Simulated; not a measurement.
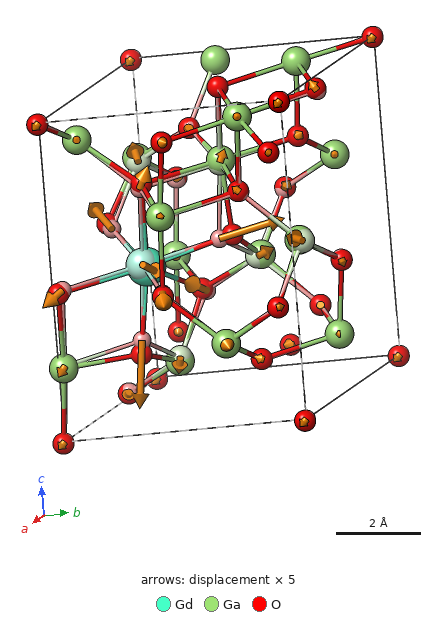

This is a relaxation of a defect cell of composition GdGa$_{15}$O$_{24}$. The starting structure is drawn faded, the final one solid; orange arrows show the displacements, 5 times their true length.

A ball-and-stick model of the cell of the calculation (origin shifted), seen slightly off an axis.

Level of theory: DFT PBE, scalar-relativistic, plane waves, PAW. (plane-wave cutoff 420 eV; k-point mesh 2 × 2 × 2; occupations gaussian; smearing width 0.02 eV; mesh shifted by (0.5, 0.5, 0.5); collinear spin; atoms relaxed in a fixed cell; force threshold 0.03 eV/Å; at most 40 steps)

Question: Atoms of which element are displaced furthest, and by how much?

Answer: Oxygen: up to 0.33 Å, against 0.18 Å for gadolinium.

Question: What did the optimiser do to the structure, and how much energy did it gain?

Answer: The largest moves, 0.33 Å, are those of O atoms. Largest moves by element: O 0.33 Å, Gd 0.18 Å, Ga 0.15 Å. The cell doesn't change. Among the contacts that change: Gd–O 3.450 → 3.062 Å, Gd–O 2.042 → 2.325 Å, Gd–O 2.108 → 2.358 Å, Gd–O 1.967 → 2.199 Å. Among the angles between lasting bonds that change: Gd–O–Ga 122.0° → 108.2°, O–Gd–O 169.7° → 159.9°, O–Ga–O 81.0° → 90.6°. The energy falls by 3.410 eV per cell of the calculation in 4 accepted moves (5 points after the start). Largest force component: 6 eV/Å at the start, 0.009 eV/Å at the end. The line search rejected the trial step at point 3 of the run, counted from 0.

Limits of the set-up: the periodic images lie only 7.6 Å apart, so the values are limited by the cell's size.

Run time: the PBE relaxation behind this (40 atoms in its input) took 2.5 min of wall time on 8 threads of Arm Neoverse V2, with a peak memory of 3.8 GiB. Launch command: `dft run input.yaml --threads 8 --pin off --max-ram 16384MiB --backend cpu --events-out ev --progress --plain --runs-dir out`. The host was shared, and the program was a development build.
